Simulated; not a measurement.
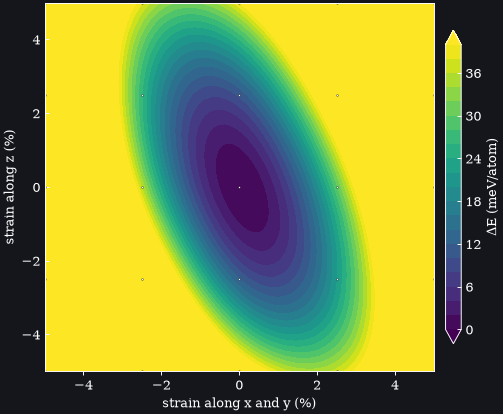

Rh (Fm-3m, No. 225; 1 atom in the cell). The cell is strained homogeneously, by one strain along x and y and another along z, with fractional coordinates fixed (x, y and z along the cube axes). The first coordinate is: strain along x and y; the second: strain along z. The scan uses a 5 × 5 grid. Energies are in meV/atom, from the lowest grid point. Method: DFT PBE, scalar-relativistic, plane waves, PAW. Settings: cutoff 420 eV, k-mesh 26×26×26, gaussian smearing 0.15 eV, no spin polarisation.

In the figure: filled contours, dots at the grid points, one colour for all values above the top of the scale. Between grid points the surface is interpolated.

Estimate the clamped-ion elastic constants that this map fixes.

With the cell volume of 14.0 Å³, the curvatures of the interpolated surface at its minimum give C₁₁ + C₂₂ + 2C₁₂ ≈ 1200 GPa, C₃₃ ≈ 410 GPa and C₁₃ + C₂₃ ≈ 360 GPa (clamped ions, Cartesian axes of the cell). A stretch of 1 % along z with free sides (kept equal in x and y) would change the in-plane lengths by about −0.31 %.
